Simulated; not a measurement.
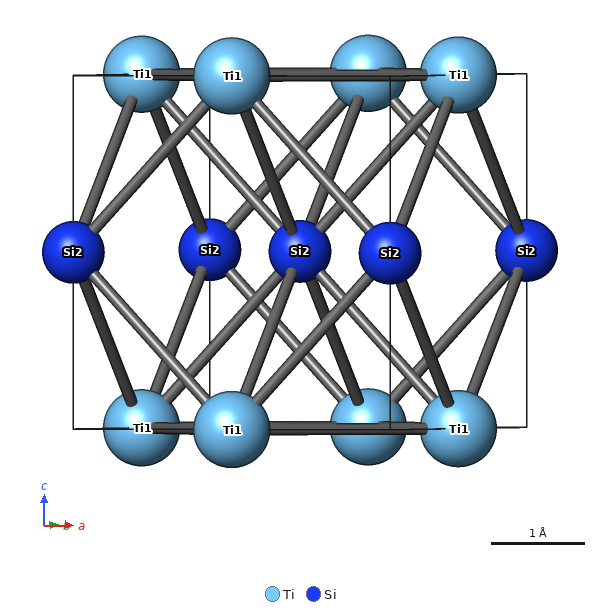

Fig. 1: The structure of the first run (ball-and-stick view of the cell 2 times as large as that of the calculation, set on its symmetry axes, seen at an oblique angle; atoms are numbered from 1 in the order of the input). An atom can appear more than once, as a periodic image.

## TiSi: a changed input and its effect

System: TiSi (2 atoms in the cell).
Method of the first run: Kohn-Sham DFT of a periodic cell, PBE with D3(BJ), built-in PAW, no spin polarisation.

The structure derives from a Materials Project entry. Text and figures count atoms from 1; the logs count them from 0 in places.

### Input, the first run
```yaml
crystal:
  lattice:
    - [1.816178, -2.117624, 0.0]
    - [1.816178, 2.117624, 0.0]
    - [0.0, 0.0, 3.803934]
  atoms:
    - { symbol: Ti, position: [0.5, 0.5, 0.0] }
    - { symbol: Si, position: [0.0, 0.0, 0.5] }
hamiltonian:
  xc: pbe
  pseudopotentials: { kind: paw }
  dispersion: d3bj
kpoints:
  mp_grid: { grid: [10, 10, 7] }
scf:
  occupations: { method: fermi_dirac, width: 0.05 }
output:
  forces: true
  stress: true
  eigenvalues: true
relax:
  f_tol: 0.01
  max_steps: 40
  cell: { stress_tol: 0.05 }
```

Launched with:
```bash
dft run input.yaml --threads 2 --pin off --max-ram 5632MiB --backend cpu --events-out ev --progress --plain --runs-dir out
```

Hardware: 2 threads of Arm Neoverse V2, 24 GiB of memory available, shared host.

### Output, shortened to warnings, some set-up lines, iterations and results (the first run)
```
Basis set: ecut = 420 eV, 573 PW (Γ), exchange–correlation on 40×40×54 points (8 copies of the dense FFT grid, shifted against one another)
Symmetry: 8 space group operations
k-points: 124 of 700
Initial density: superposition of atomic densities (neutral atoms: chi_scale 0, normalization atom), corrected by the library's trained network
[...]
SCF iter   1: F=—  HF=-3137.673007 eV  |F-HF|=—  |Δ(HF+E_count)|=         —  Δρ=4.37e-3  dr2=4.49e-3  ethr=1.77e-3  ⟨swp⟩=5.0  Hψ=8016  notcnv=0
SCF iter   2: F=—  HF=-3137.672249 eV  |F-HF|=—  |Δ(HF+E_count)|=   7.58e-4  Δρ=2.49e-3  dr2=1.80e-3  ethr=2.81e-5  ⟨swp⟩=1.0  Hψ=2482  notcnv=0
SCF iter   3: F=—  HF=-3137.672040 eV  |F-HF|=—  |Δ(HF+E_count)|=   2.09e-4  Δρ=2.82e-4  dr2=4.64e-5  ethr=1.12e-5  ⟨swp⟩=2.2  Hψ=1862  notcnv=0
SCF iter   4: F=—  HF=-3137.671985 eV  |F-HF|=—  |Δ(HF+E_count)|=   5.42e-5  Δρ=6.92e-5  dr2=8.13e-7  ethr=2.90e-7  ⟨swp⟩=2.0  Hψ=1950  notcnv=0
SCF iter   5: F=-3137.671985 eV  HF=-3137.671986 eV  |F-HF|=3.15e-8  |Δ(HF+E_count)|=   5.59e-8  Δρ=1.52e-5  dr2=5.62e-8  ethr=5.08e-9  ⟨swp⟩=2.0  Hψ=2288  notcnv=0
[... 38 lines ...]
SCF iter   4: F=—  HF=-3137.703360 eV  |F-HF|=—  |Δ(HF+E_count)|=  9.08e-10  Δρ=9.89e-7  dr2=5.85e-11  ethr=1.01e-11  ⟨swp⟩=2.6  Hψ=2393  notcnv=0
SCF iter   5: F=-3137.703360 eV  HF=-3137.703360 eV  |F-HF|=2.73e-12  |Δ(HF+E_count)|=  1.10e-10  Δρ=1.65e-7  dr2=2.42e-12  ethr=1.00e-12  ⟨swp⟩=1.0  Hψ=1506  notcnv=0
SCF iter   6: F=-3137.703360 eV  HF=-3137.703360 eV  |F-HF|=0.00e0  |Δ(HF+E_count)|=  2.73e-12  Δρ=1.57e-8  dr2=3.30e-14  ethr=1.00e-12  ⟨swp⟩=3.1  Hψ=5486  notcnv=0
SCF 6 converged in 6 iterations: F = -3137.703360 eV  dr2 = 3.30e-14
relax step   6: F+E_penalty+E_count = -3137.70336038 eV  Δ(F+E_penalty+E_count) = +2.535e-4 eV  max|allowed force component| = 9.861e-32 eV/Å  Δτ_max = 0.0000 Å  P = -0.011 …
basis re-selected at this cell: Δ(F+E_penalty+E_count) = +2.535e-4 eV, ΔP = +0.003 GPa vs the last step (what re-selecting the basis moved, of the pressure what is left beyond the Pulay correction that the steps carried, after the strain that the cell walked since its last selection, with what the …
SCF converged after 6 iterations
Free energy (F): -3137.703360 eV
Harris-Foulkes:  -3137.703360 eV  (|F-HF|=0.00e0)
Internal energy: -3137.694863 eV  (E = F + TS)
E sigma→0 (E₀):  -3137.699112 eV
Entropy (-TS):   -0.008498 eV (-4.249 meV/atom)
Fermi energy:    14.226567 eV
--- Per-component energies (eV) ---
  E_band       = -115.112406
  E_kinetic    = 319.413550
  E_local      = -935.689808  (includes V_loc(G=0)·N_el)
  E_nonlocal   = 34.067128
  E_hartree    = 407.228055
  E_xc         = -155.641403
  E_vxc        = -172.759489  (∫ρ·V_xc dr)
  E_paw        = -1561.111984  (= ΣΔE_a)
  E_vpaw       = -174.600032  (= ΣTr[D̂ρ^β])
  E_aug_tail   = 0.000132  (compensation charges beyond the density's cutoff)
  E_ewald      = -1244.774180
  E_disp       = -1.186352  (pairwise vdW)
  E_smearing   = -0.008498  (= −TS)
  E_closure    = -0.000000  (closes the sum)
  Σ components = -3137.703360   (vs F -3137.703360, Δ=0.00e0)
--- Forces (eV/Å), atoms counted from 1 ---
  atom   1  Ti     0.00000000     0.00000000     0.00000000
  atom   2  Si    -0.00000000     0.00000000     0.00000000
  max |Σ_I F_I| component: 1.97e-31 eV/Å
--- Stress (GPa, compression-positive) ---
       -0.039824       0.000000       0.000000
        0.000000      -0.019938       0.000000
        0.000000       0.000000       0.027300
  P = ⅓ Tr σ = -0.0108 GPa (-0.108 kbar)
--- Relaxed structure (5 steps of the walk, 5 accepted, 1 SCFs on fresh bases) ---
  F+E_penalty+E_count = -3137.70336038 eV   max|allowed force component| = 9.861e-32 eV/Å   (the final SCF, on the basis selected at the relaxed cell)
  cell:  # Å, volume = 27.7736 Å³
    - [1.789562827926444, -2.0459999894882657, 0.0]
    - [1.789562827926444, 2.0459999894882657, 0.0]
    - [0.0, 0.0, 3.79270667459613]
  atoms:
    - { symbol: Ti, position: [0.5, 0.5, 0.0] }
    - { symbol: Si, position: [-1.0438609481043077e-34, -1.0438609481043077e-34, 0.5] }
```

The input of the second run differs as follows (lines with − go, lines with + come):
```diff
-  dispersion: d3bj
+  write_density: true
+  write_potential: true
+  elf: true
+  volumetric_format: npy
```

How does the second run compare with the first run?

The total energies belong to different models, so their difference says nothing on which is more stable or more accurate. The volume per atom goes from 13.89 to 14.62 Å³. The SCF takes 24 iterations over all geometry steps against 36. On the same kind of shared host the second run took about 0.68 times as long.

### Output, shortened to warnings, some set-up lines, iterations and results (the second run)
```
Basis set: ecut = 420 eV, 573 PW (Γ), exchange–correlation on 40×40×54 points (8 copies of the dense FFT grid, shifted against one another)
Symmetry: 8 space group operations
k-points: 124 of 700
Initial density: superposition of atomic densities (neutral atoms: chi_scale 0, normalization atom), corrected by the library's trained network
[...]
SCF iter   1: F=—  HF=-3136.549497 eV  |F-HF|=—  |Δ(HF+E_count)|=         —  Δρ=4.37e-3  dr2=4.49e-3  ethr=1.77e-3  ⟨swp⟩=5.0  Hψ=8016  notcnv=0
SCF iter   2: F=—  HF=-3136.548739 eV  |F-HF|=—  |Δ(HF+E_count)|=   7.58e-4  Δρ=2.49e-3  dr2=1.80e-3  ethr=2.81e-5  ⟨swp⟩=1.0  Hψ=2482  notcnv=0
SCF iter   3: F=—  HF=-3136.548530 eV  |F-HF|=—  |Δ(HF+E_count)|=   2.09e-4  Δρ=2.82e-4  dr2=4.64e-5  ethr=1.12e-5  ⟨swp⟩=2.2  Hψ=1862  notcnv=0
SCF iter   4: F=—  HF=-3136.548475 eV  |F-HF|=—  |Δ(HF+E_count)|=   5.42e-5  Δρ=6.92e-5  dr2=8.13e-7  ethr=2.90e-7  ⟨swp⟩=2.0  Hψ=1950  notcnv=0
SCF iter   5: F=-3136.548475 eV  HF=-3136.548475 eV  |F-HF|=3.15e-8  |Δ(HF+E_count)|=   5.59e-8  Δρ=1.52e-5  dr2=5.62e-8  ethr=5.08e-9  ⟨swp⟩=2.0  Hψ=2288  notcnv=0
[... 22 lines ...]
SCF iter   4: F=—  HF=-3136.548778 eV  |F-HF|=—  |Δ(HF+E_count)|=   8.50e-9  Δρ=4.24e-7  dr2=9.02e-11  ethr=6.15e-12  ⟨swp⟩=1.9  Hψ=1805  notcnv=0
SCF iter   5: F=-3136.548778 eV  HF=-3136.548778 eV  |F-HF|=8.19e-12  |Δ(HF+E_count)|=  9.09e-12  Δρ=1.68e-7  dr2=1.26e-11  ethr=1.00e-12  ⟨swp⟩=1.1  Hψ=1496  notcnv=0
SCF iter   6: F=-3136.548778 eV  HF=-3136.548778 eV  |F-HF|=0.00e0  |Δ(HF+E_count)|=  1.82e-12  Δρ=3.71e-8  dr2=3.19e-13  ethr=1.00e-12  ⟨swp⟩=3.8  Hψ=5179  notcnv=0
SCF 4 converged in 6 iterations: F = -3136.548778 eV  dr2 = 3.19e-13
relax step   4: F+E_penalty+E_count = -3136.54877833 eV  Δ(F+E_penalty+E_count) = +2.416e-7 eV  max|allowed force component| = 6.311e-30 eV/Å  Δτ_max = 0.0000 Å  P = +0.017 …
basis re-selected at this cell: Δ(F+E_penalty+E_count) = +2.416e-7 eV, ΔP = +0.000 GPa vs the last step (what re-selecting the basis moved, of the pressure what is left beyond the Pulay correction that the steps carried, after the strain that the cell walked since its last selection, with what the …
SCF converged after 6 iterations
Free energy (F): -3136.548778 eV
Harris-Foulkes:  -3136.548778 eV  (|F-HF|=0.00e0)
Internal energy: -3136.540020 eV  (E = F + TS)
E sigma→0 (E₀):  -3136.544399 eV
Entropy (-TS):   -0.008758 eV (-4.379 meV/atom)
Fermi energy:    13.335751 eV
--- Per-component energies (eV) ---
  E_band       = -128.487002
  E_kinetic    = 316.691552
  E_local      = -959.606522  (includes V_loc(G=0)·N_el)
  E_nonlocal   = 33.817636
  E_hartree    = 413.090762
  E_xc         = -154.714012
  E_vxc        = -171.506366  (∫ρ·V_xc dr)
  E_paw        = -1560.740577  (= ΣΔE_a)
  E_vpaw       = -174.064983  (= ΣTr[D̂ρ^β])
  E_aug_tail   = 0.000143  (compensation charges beyond the density's cutoff)
  E_ewald      = -1225.079002
  E_smearing   = -0.008758  (= −TS)
  E_closure    = 0.000000  (closes the sum)
  Σ components = -3136.548778   (vs F -3136.548778, Δ=0.00e0)
--- Forces (eV/Å), atoms counted from 1 ---
  atom   1  Ti     0.00000000     0.00000000     0.00000000
  atom   2  Si     0.00000000     0.00000000     0.00000000
  max |Σ_I F_I| component: 1.26e-29 eV/Å
--- Stress (GPa, compression-positive) ---
        0.048230       0.000000       0.000000
        0.000000      -0.035572       0.000000
        0.000000       0.000000       0.038772
  P = ⅓ Tr σ = 0.0171 GPa (0.171 kbar)
--- Relaxed structure (3 steps of the walk, 3 accepted, 1 SCFs on fresh bases) ---
  F+E_penalty+E_count = -3136.54877833 eV   max|allowed force component| = 6.311e-30 eV/Å   (the final SCF, on the basis selected at the relaxed cell)
  cell:  # Å, volume = 29.2498 Å³
    - [1.8104037298656521, -2.11508766014175, 0.0]
    - [1.8104037298656521, 2.11508766014175, 0.0]
    - [0.0, 0.0, 3.819343070259476]
  atoms:
    - { symbol: Ti, position: [0.5, 0.5, 0.0] }
    - { symbol: Si, position: [-6.627688559392429e-36, -6.627688559392429e-36, 0.49999999999999994] }
```

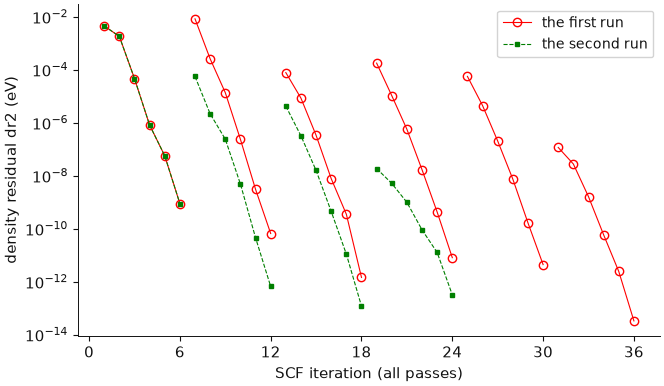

Fig. 2: Convergence of the two runs: density residual dr2 against the SCF iteration. A break in a curve parts two SCF passes. The first run takes 36 iterations in all, and the second run takes 24.

### The two runs side by side

| quantity | the first run | the second run |
| --- | --- | --- |
| outcome | converged | converged |
| free energy per atom (eV) | −1568.8517 | −1568.2744 |
| energy per atom, smearing taken to zero (eV) | −1568.8496 | −1568.2722 |
| gap on the mesh (eV) | 0.00 | 0.00 |
| pressure (GPa) | −0.01 | 0.02 |
| volume per atom (Å³) | 13.89 | 14.62 |
| largest force (eV/Å) | 0.000 | 0.000 |
| SCF iterations | 36 | 24 |
| irreducible k-points | 124 | 124 |
| wall time (shared host) | 8.3 s | 5.6 s |
